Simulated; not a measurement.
# BiS2: band-structure calculation

The run: band-structure calculation of BiS2 (C2/m, 12 atoms in the cell). Method and program: DFT PBEsol, scalar-relativistic, plane waves, PAW, no spin polarisation.

The structure derives from a Materials Project entry.

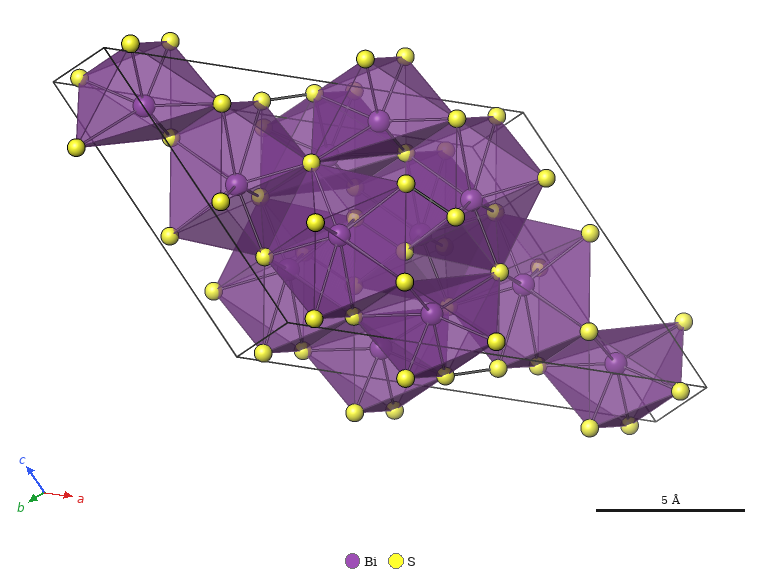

Figure 1. The structure as given in the input (polyhedral view of the cell 2 times as large as that of the calculation, set on its symmetry axes, seen at an oblique angle; polyhedra are completed across the faces of the cell). An atom can appear more than once, as a periodic image.

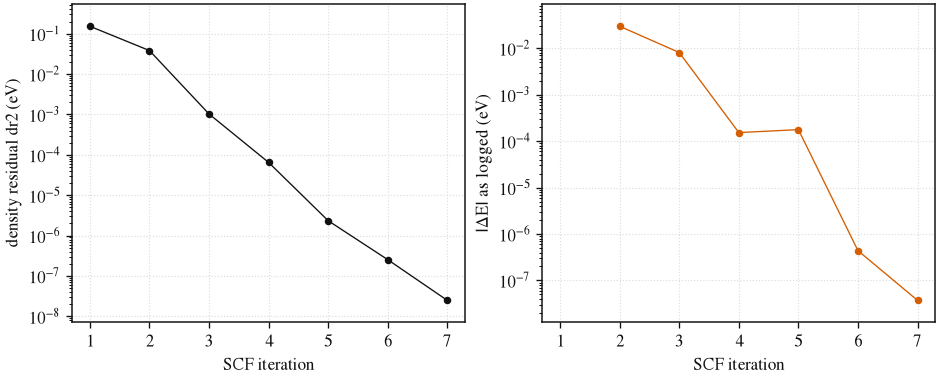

Figure 2. Convergence of the self-consistent field: density residual dr2 and size of the energy change against the SCF iteration. The residual falls at every step.

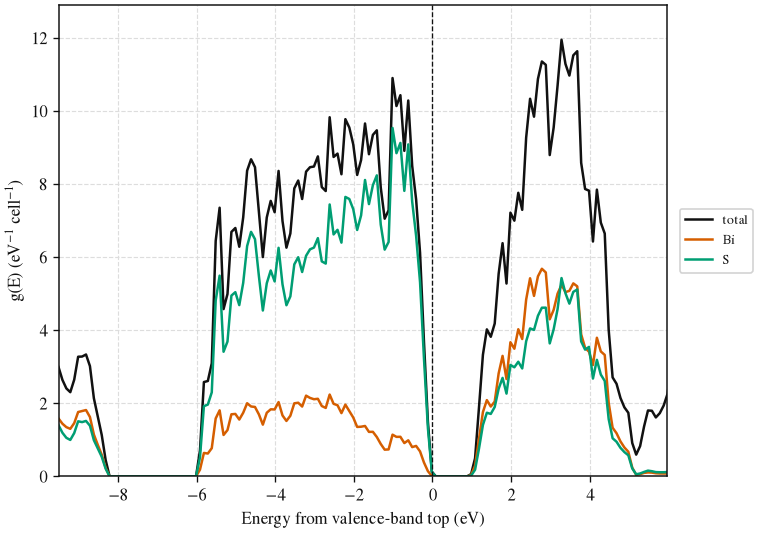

Figure 3. Density of states (projected on Löwdin-orthogonalised atomic shells), with energies from the valence-band top. There is a gap of 0.97 eV on the k-point mesh.

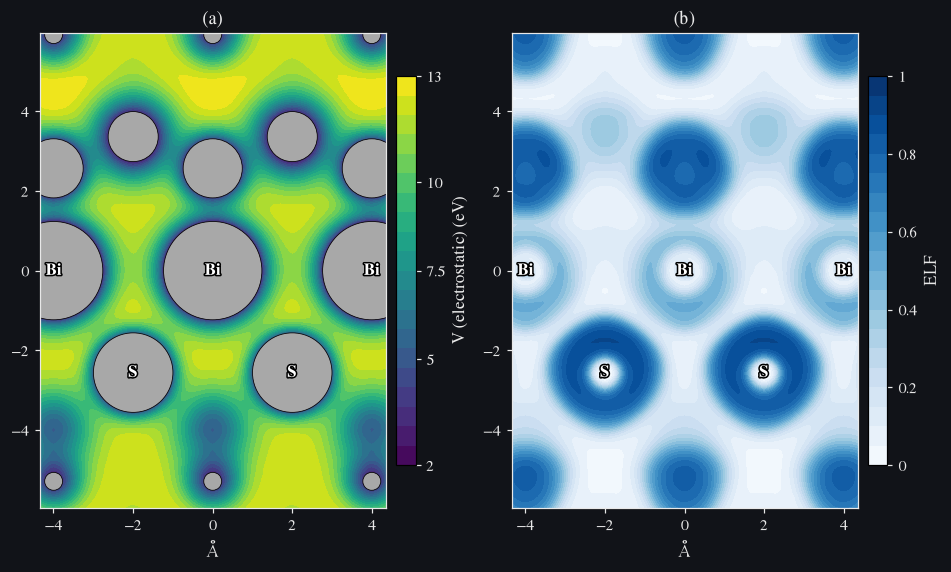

Figure 4. (a) electrostatic potential energy of an electron; (b) electron localisation function on the (100) plane of the conventional cell. Grey discs, where drawn, cover atomic cores. Atoms in the plane: Bi and S. The strong features right at Bi lie inside the PAW spheres (semicore, d or f shells) and say nothing about bonding. Outside the cores the potential energy rises away from the atoms and is highest about 1.7 Å from the nearest atoms; outside the discs it spans about 10 eV, and its zero is arbitrary. The plotted fields are those of the smooth pseudo-waves, so they aren't physical inside the PAW spheres.

The input and output of the run follow.

Input file
```yaml
crystal:
  lattice:
    - [7.8784502599, -1.9965712378, 0.0340985317]
    - [7.8784502599, 1.9965712378, 0.0340985317]
    - [-6.942061903, 0.0, 8.8047081122]
  atoms:
    - { symbol: Bi, position: [0.7072331506, 0.7072331506, 0.6130218455] }
    - { symbol: Bi, position: [0.6010694978, 0.6010694978, 0.8744218675] }
    - { symbol: Bi, position: [0.3989305022, 0.3989305022, 0.1255781325] }
    - { symbol: Bi, position: [0.2927668494, 0.2927668494, 0.3869781545] }
    - { symbol: S, position: [0.6535058617, 0.6535058617, 0.3375291621] }
    - { symbol: S, position: [0.2145004042, 0.2145004042, 0.8475970489] }
    - { symbol: S, position: [0.0769199337, 0.0769199337, 0.032034276] }
    - { symbol: S, position: [0.7854995958, 0.7854995958, 0.1524029511] }
    - { symbol: S, position: [0.9635266396, 0.9635266396, 0.5520897695] }
    - { symbol: S, position: [0.9230800663, 0.9230800663, 0.967965724] }
    - { symbol: S, position: [0.3464941383, 0.3464941383, 0.6624708379] }
    - { symbol: S, position: [0.0364733604, 0.0364733604, 0.4479102305] }
basis:
  ecutwfc: 420
kpoints:
  mp_grid: { grid: [8, 8, 4] }
  band_path:
    path:
      - [[0.0, 0.0, 0.0], [-0.27585989, 0.27585989, 0.0]]
      - [[-0.72414011, -0.27585989, 0.0], [-0.5, -0.5, 0.0], [0.0, 0.0, 0.0], [-0.5, -0.5, 0.5], [-0.74651742, -0.25348258, 0.5]]
      - [[-0.25348258, 0.25348258, 0.5], [0.0, 0.0, 0.5], [0.0, 0.0, 0.0]]
      - [[-0.5, 0.0, 0.5], [0.0, 0.0, 0.0], [-0.5, 0.0, 0.0]]
    npoints: 10
hamiltonian:
  xc: pbesol
scf:
  occupations: { method: gaussian, width: 0.02 }
  n_extra_bands: 30
output:
  forces: true
  stress: true
  eigenvalues: true
  populations: true
  dos: { projected: true, de: 0.02, nscf_kmesh: { grid: [12, 12, 6] } }
  bader: false
  write_density: true
  write_potential: true
  elf: true
  volumetric_format: npy
```

Launched with:
```bash
dft run input.yaml --threads 8 --pin off --max-ram 22528MiB --backend cpu --events-out ev --progress --plain --runs-dir out
```

Output
```
basis.fft_grid_basis auto: the FFT boxes are laid along the combinations [[1, -1, 0], [0, 1, 0], [1, 0, 1]] of the cell's own vectors, 3.993, 8.128 and 9.110 Å long. The dense box has 27×60×64 points. Along the cell's own vectors, as sized, it would have 60×60×75, 2.60 times as many. Of the 4 symmetry operations that the crystal satisfies within crystal.symmetry.tolerance (time reversal apart; of a slab, those that keep its plane) the dense box along the cell's own vectors carries 4, and the one as laid loses 2 of those. basis.fft_grid_basis: typed keeps the cell's own vectors: state it where this run's energies or levels are differenced outside the engine with another run's, or held beside a run that keeps those vectors. Those combinations have planes normal to reciprocal vector 3, as the cell's own vectors have. Each planar average written beside output.write_density, output.write_potential has a row for each plane of the box: 64. The volumetric files lie along those combinations, not along the cell's own vectors: a cube or XSF file states them, and fields.json those of NumPy files.
scf.n_extra_bands = 30 over 54 filled bands (N_el = 108.0): the run solves 84 bands
Engine: dft, x86_64-unknown-linux-gnu
Pseudopotentials: kind: paw
Pseudopotential: Bi, paw, valence charge 15, recommended cutoff 420 eV (normal), Bi.paw
Pseudopotential: S, paw, valence charge 6, recommended cutoff 420 eV (normal), S.paw
Functional definition: PBEsol
  exchange = pbesol_x
  correlation = pbesol_c
Crystal: 12 atoms, lattice volume = 277.939 Å³
Basis set: ecut = 420 eV, 5441 PW (Γ), FFT grids on a1−a2, a2, a1+a3, exchange–correlation on 54×120×128 points (8 copies of the dense FFT grid, shifted against one another)
Bands: 84, of which v1, the nominal top of the filled ones, is band 54 counted from 1 (53 counted from 0)
Symmetry: 4 space group operations
Space group: C2/m (ITA 12), of the structure as read, at distance tolerance 6.5e-5 Å
k-points: 78 of 256
Non-local potential: Bi, projectors of the file, l = 0: 2, l = 1: 2, l = 2: 2, l = 3: 2
Non-local potential: S, projectors of the file, l = 0: 2, l = 1: 2, l = 2: 2
PAW form: soft (Blöchl's): semilocal exchange-correlation on the pseudo side does not see the compensation charge
PAW frozen core: Bi, regenerated for the run's functional, and the local potential with it (the file was generated under x = pbe(κ = 0.804, μ = 0.2195149727645171), c = pbe(β = 0.06672455060314922))
PAW frozen core: S, regenerated for the run's functional, and the local potential with it (the file was generated under x = pbe(κ = 0.804, μ = 0.2195149727645171), c = pbe(β = 0.06672455060314922))
PAW one-centre angular grid: Bi, 590 points (default); XC on 64 Gauss nodes
PAW one-centre angular grid: S, 110 points (default); XC on 64 Gauss nodes
Initial density: superposition of atomic densities (neutral atoms: chi_scale 0, normalization atom), corrected by the library's trained network
Initial wavefunctions: pseudopotential atomic-orbital guess
Functional: x = pbesol(κ = 0.804, μ = 0.12345679012345678), c = pbesol(β = 0.046)
SCF iter   1: F=—  HF=-56051.027896 eV  |F-HF|=—  |Δ(HF+E_count)|=         —  Δρ=5.41e-3  dr2=1.53e-1  ethr=1.77e-3  ⟨swp⟩=6.0  Hψ=28768  notcnv=0  defer=1173
preconditioner: auto → Resta (q_TF=auto, 2.331 Å⁻¹)  ε∞=2.7  [insulator: Δε(μ)=0.876 eV  Ē_g=17.971 eV  σ=0.020 eV  W_gap=1.00  n_scr=60 (ndim 8)  ℏωp=23.1 eV  f_vac=0.001  D(μ)=0.00/eV (n_scr^D=0)  ε∞_Penn≈2.7]
SCF iter   2: F=—  HF=-56050.998070 eV  |F-HF|=—  |Δ(HF+E_count)|=   2.98e-2  Δρ=2.78e-3  dr2=3.83e-2  ethr=1.42e-4  ⟨swp⟩=1.8  Hψ=7722  notcnv=0  defer=1621
SCF iter   3: F=—  HF=-56050.989971 eV  |F-HF|=—  |Δ(HF+E_count)|=   8.10e-3  Δρ=5.08e-4  dr2=1.03e-3  ethr=3.55e-5  ⟨swp⟩=2.0  Hψ=6942  notcnv=0  defer=1839
SCF iter   4: F=—  HF=-56050.989818 eV  |F-HF|=—  |Δ(HF+E_count)|=   1.53e-4  Δρ=1.51e-4  dr2=6.50e-5  ethr=9.54e-7  ⟨swp⟩=2.0  Hψ=8897  notcnv=0  defer=1839
SCF iter   5: F=—  HF=-56050.989994 eV  |F-HF|=—  |Δ(HF+E_count)|=   1.77e-4  Δρ=3.13e-5  dr2=2.34e-6  ethr=6.02e-8  ⟨swp⟩=2.1  Hψ=8033  notcnv=0  defer=1839
SCF iter   6: F=—  HF=-56050.989995 eV  |F-HF|=—  |Δ(HF+E_count)|=   4.38e-7  Δρ=6.95e-6  dr2=2.54e-7  ethr=2.17e-9  ⟨swp⟩=2.0  Hψ=8968  notcnv=0  defer=1839
SCF iter   7: F=-56050.989995 eV  HF=-56050.989995 eV  |F-HF|=4.15e-9  |Δ(HF+E_count)|=   3.72e-8  Δρ=2.11e-6  dr2=2.49e-8  ethr=9.26e-11  ⟨swp⟩=19.2  Hψ=57206  notcnv=0
SCF 1 converged in 7 iterations: F = -56050.989995 eV  dr2 = 2.49e-8
  greatest PAW one-centre occupation: 0.990 electrons in one spin orbital (limit 2), on the Bi atom at site 2 (counted from 0), in its partial waves of l = 2
NSCF: frozen V_eff on 94 k-points
NSCF: frozen V_eff on 242 k-points
SCF converged after 7 iterations
Free energy (F): -56050.989995 eV
Harris-Foulkes:  -56050.989995 eV  (|F-HF|=4.15e-9)
Internal energy: -56050.989995 eV  (E = F + TS)
E sigma→0 (E₀):  -56050.989995 eV
Fermi energy:    8.901391 eV
--- Per-component energies (eV) ---
  E_band       = -412.554445
  E_kinetic    = 2055.674060
  E_local      = -7168.591637  (includes V_loc(G=0)·N_el)
  E_nonlocal   = 2489.044684
  E_hartree    = 2338.633534
  E_xc         = -1371.360367
  E_vxc        = -1276.518910  (∫ρ·V_xc dr)
  E_paw        = -46710.525210  (= ΣΔE_a)
  E_vpaw       = -1189.433738  (= ΣTr[D̂ρ^β])
  E_aug_tail   = -0.001833  (compensation charges beyond the density's cutoff)
  E_ewald      = -7684.717830
  E_core_change = 0.854603  (= ΣΔE_core)
  E_smearing   = -0.000000  (= −TS)
  E_closure    = 0.000000  (closes the sum)
  Σ components = -56050.989995   (vs F -56050.989995, Δ=0.00e0)
--- Forces (eV/Å), atoms counted from 1 ---
  atom   1  Bi    -0.00080554    -0.00000000    -0.00086515
  atom   2  Bi     0.00106844    -0.00000000    -0.00244655
  atom   3  Bi    -0.00106844     0.00000000     0.00244655
  atom   4  Bi     0.00080554     0.00000000     0.00086515
  atom   5  S     -0.00205176    -0.00000000     0.00031635
  atom   6  S     -0.00008264     0.00000000    -0.00347505
  atom   7  S      0.00261170    -0.00000000     0.00328326
  atom   8  S      0.00008264    -0.00000000     0.00347505
  atom   9  S      0.00066722     0.00000000     0.00317154
  atom  10  S     -0.00261170     0.00000000    -0.00328326
  atom  11  S      0.00205176     0.00000000    -0.00031635
  atom  12  S     -0.00066722    -0.00000000    -0.00317154
  max |Σ_I F_I| component: 4.34e-19 eV/Å
--- Stress (GPa, compression-positive) ---
        0.002936      -0.000000       0.007816
       -0.000000       0.001777       0.000000
        0.007817       0.000000      -0.006139
  P = ⅓ Tr σ = -0.0005 GPa (-0.005 kbar)
--- Band table (eV; the first three rows and the last of 78) ---
  k-point 0: bands = ["-14.5055", "-14.4998", "-14.4809", "-14.4803", "-14.4794", "-14.4723", "-14.4578", "-14.4573", "-14.4572", "-14.4509", "-14.4472", "-14.4431", "-14.4357", "-14.4306", "-14.4286", "-14.4259", "-14.4196", "-14.4083", "-14.4083", "-14.3959", "-6.9202", "-6.4385", "-5.1498", "-5.0638", "-4.1745", "-3.9992", "-3.4332", "-3.2307", "-1.2064", "-0.9955", "-0.5667", "0.1178", "2.8420", "3.6791", "3.9418", "3.9445", "4.7060", "4.9644", "5.1096", "5.2021", "5.4071", "5.4503", "5.7369", "6.0733", "6.1978", "6.5843", "6.7645", "7.0459", "7.3906", "7.4801", "7.5094", "7.9451", "8.2003", "8.3401", "9.6149", "9.6991", "10.1797", "10.4913", "10.7383", "10.9899", "11.0434", "11.3022", "11.4493", "11.7074", "11.7310", "11.7442", "12.0974", "13.4062", "13.8973", "14.2604", "14.5944", "14.8099", "15.3519", "16.2451", "16.2954", "16.3566", "16.5835", "16.7526", "16.8366", "16.8731", "17.1493", "17.7330", "17.8276", "17.9907"]
  k-point 1: bands = ["-14.5054", "-14.4998", "-14.4809", "-14.4803", "-14.4792", "-14.4727", "-14.4578", "-14.4573", "-14.4567", "-14.4513", "-14.4472", "-14.4430", "-14.4358", "-14.4306", "-14.4284", "-14.4258", "-14.4195", "-14.4085", "-14.4083", "-14.3959", "-6.8752", "-6.4932", "-5.1851", "-5.1151", "-4.0234", "-3.9035", "-3.4634", "-3.3608", "-1.1396", "-0.8134", "-0.7053", "-0.0115", "2.8291", "3.2944", "3.8131", "4.3027", "4.7129", "4.8788", "4.9928", "5.3583", "5.5575", "5.8245", "5.8799", "6.1246", "6.4473", "6.6327", "6.7212", "6.9471", "7.0125", "7.2903", "7.6378", "7.9186", "7.9660", "8.1739", "9.5605", "10.0601", "10.3070", "10.5403", "10.5612", "10.8427", "10.9039", "11.3397", "11.5772", "11.7589", "11.8102", "11.8590", "12.0508", "13.0532", "13.9351", "14.2056", "14.5641", "14.9665", "15.4893", "15.8779", "16.3132", "16.4261", "16.6277", "16.8292", "16.8642", "16.9156", "17.2832", "17.6583", "17.8041", "17.9198"]
  k-point 2: bands = ["-14.5054", "-14.4998", "-14.4809", "-14.4803", "-14.4790", "-14.4732", "-14.4579", "-14.4573", "-14.4563", "-14.4517", "-14.4472", "-14.4430", "-14.4359", "-14.4306", "-14.4283", "-14.4258", "-14.4193", "-14.4086", "-14.4082", "-14.3959", "-6.8104", "-6.5689", "-5.1993", "-5.1715", "-3.8921", "-3.6805", "-3.5662", "-3.5326", "-1.0014", "-0.9308", "-0.4785", "-0.2848", "2.8122", "3.1320", "3.8115", "3.9881", "4.8363", "4.9093", "5.5116", "5.5167", "5.6370", "5.7127", "5.9461", "6.3496", "6.6379", "6.7390", "6.7455", "6.7740", "6.8698", "7.3446", "7.3519", "7.3936", "7.9906", "8.1437", "9.7184", "9.9902", "10.3388", "10.6704", "10.6838", "10.6939", "11.0299", "11.0834", "11.6651", "11.7248", "11.9126", "11.9520", "12.1490", "12.6866", "13.8598", "14.3436", "14.5036", "14.6896", "15.8303", "16.0781", "16.1940", "16.5072", "16.6897", "16.8916", "16.9033", "16.9190", "17.2045", "17.3069", "17.7501", "17.8262"]
  k-point 77: bands = ["-14.5055", "-14.4997", "-14.4811", "-14.4801", "-14.4796", "-14.4715", "-14.4587", "-14.4578", "-14.4565", "-14.4517", "-14.4472", "-14.4426", "-14.4362", "-14.4308", "-14.4278", "-14.4256", "-14.4196", "-14.4083", "-14.4082", "-14.3959", "-6.6967", "-6.4630", "-5.5820", "-5.5411", "-3.8085", "-3.7517", "-2.5564", "-2.5252", "-2.1338", "-2.1288", "-0.1665", "-0.0838", "3.5292", "3.9007", "4.1772", "4.2227", "4.4024", "4.5598", "4.5873", "4.7426", "5.7557", "5.8724", "6.2025", "6.2080", "6.3446", "6.7421", "6.8448", "6.9066", "7.0543", "7.2340", "7.2687", "7.3839", "7.8830", "7.9546", "9.8001", "10.0685", "10.2635", "10.5095", "11.0616", "11.1274", "11.2747", "11.4481", "11.7521", "11.7708", "11.8796", "12.0887", "12.2783", "12.3851", "13.7556", "13.8888", "14.9180", "15.4165", "15.7735", "15.9048", "15.9090", "16.0446", "16.4516", "16.4907", "16.8096", "17.2368", "17.3118", "17.3898", "17.6525", "17.7981"]
--- Löwdin populations: 12 sites ---
  site symbol       q [e]
     0     Bi     14.2169
     1     Bi     14.2349
     2     Bi     14.2349
     3     Bi     14.2169
     4      S      6.4228
     5      S      6.4441
     6      S      6.1444
     7      S      6.4441
     8      S      6.2225
     9      S      6.1444
    10      S      6.4228
    11      S      6.2225
  spilling = 0.005822 (of n_electrons = 108.000000)
```

File populations.tsv
```
# site	symbol	l	j	q
# orbitals = lowdin
# n_electrons = 108.000000
# spilling = 0.005822
0	Bi	0_6S	-	1.953457
0	Bi	1_6P	-	2.265067
0	Bi	2_5D	-	9.998380
1	Bi	0_6S	-	1.953435
1	Bi	1_6P	-	2.283249
1	Bi	2_5D	-	9.998246
2	Bi	0_6S	-	1.953435
2	Bi	1_6P	-	2.283249
2	Bi	2_5D	-	9.998246
3	Bi	0_6S	-	1.953457
3	Bi	1_6P	-	2.265067
3	Bi	2_5D	-	9.998380
4	S	0_3S	-	1.836522
4	S	1_3P	-	4.586264
5	S	0_3S	-	1.842034
5	S	1_3P	-	4.602019
6	S	0_3S	-	1.815854
6	S	1_3P	-	4.328568
7	S	0_3S	-	1.842034
7	S	1_3P	-	4.602019
8	S	0_3S	-	1.830659
8	S	1_3P	-	4.391853
9	S	0_3S	-	1.815854
9	S	1_3P	-	4.328568
10	S	0_3S	-	1.836522
10	S	1_3P	-	4.586264
11	S	0_3S	-	1.830659
11	S	1_3P	-	4.391853
```

Results in brief

| quantity | value |
| --- | --- |
| outcome | converged |
| space group (tolerance 0.01 Å) | C2/m (12) |
| electrons treated | 108 |
| free energy | −56050.9900 eV |
| Fermi energy | 8.901 eV |
| gap on the k-point mesh | 0.97 eV |
| gap on the band path | 1.04 eV |
| pressure | 0.00 GPa |
| largest force (length of the vector) | 0.004 eV/Å |
| hardware | 8 threads of AMD EPYC (Zen 3), 189 GiB of memory available, shared host |
| wall time | 2.4 min (CPU time 18 min) |
| peak memory | 3.5 GiB |

Remarks

Spin–orbit coupling is left out, which matters for Bi.
